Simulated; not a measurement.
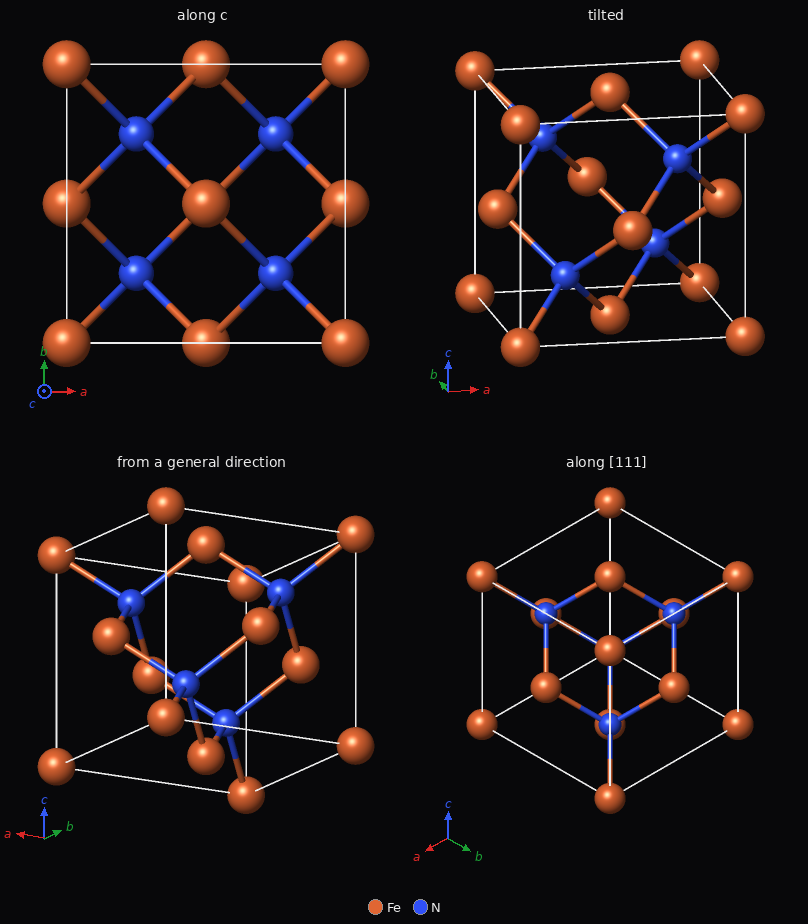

View along the c axis, slightly off an axis, from a general direction and along [111], drawn as a ball-and-stick model. The outline marks the conventional unit cell.

The cell is given by a = 4.307 Å, b = 4.307 Å, c = 4.307 Å, α = 90.00°, β = 90.00°, γ = 90.00°.

### What is the chemical formula?

FeN. The cell holds 4 Fe, 4 N, counting shared atoms by their share.

### Which of the 230 space groups is it?

F-43m (No. 216), with Fe on 4a and N on 4c.

### Name the structure type.

Zinc blende (sphalerite type).

### How is N coordinated?

Each N has four Fe in a tetrahedral arrangement at about 1.9 Å.

### What is the topology of the bonding, in broad terms?

The bonds build a three-dimensional framework.

The model was built from a structure as deposited in the Crystallography Open Database. Earlier steps of the study may have refined or changed the cell and positions. It went into a calculation with the program.

At this level of theory the cell isn't at rest (stretched, at -23 GPa), so its distances can differ from those at equilibrium, the more so the softer the solid.

Cost: the run behind this (2 atoms in its input) took 80 s on one thread (processor not recorded). The program was a development build.
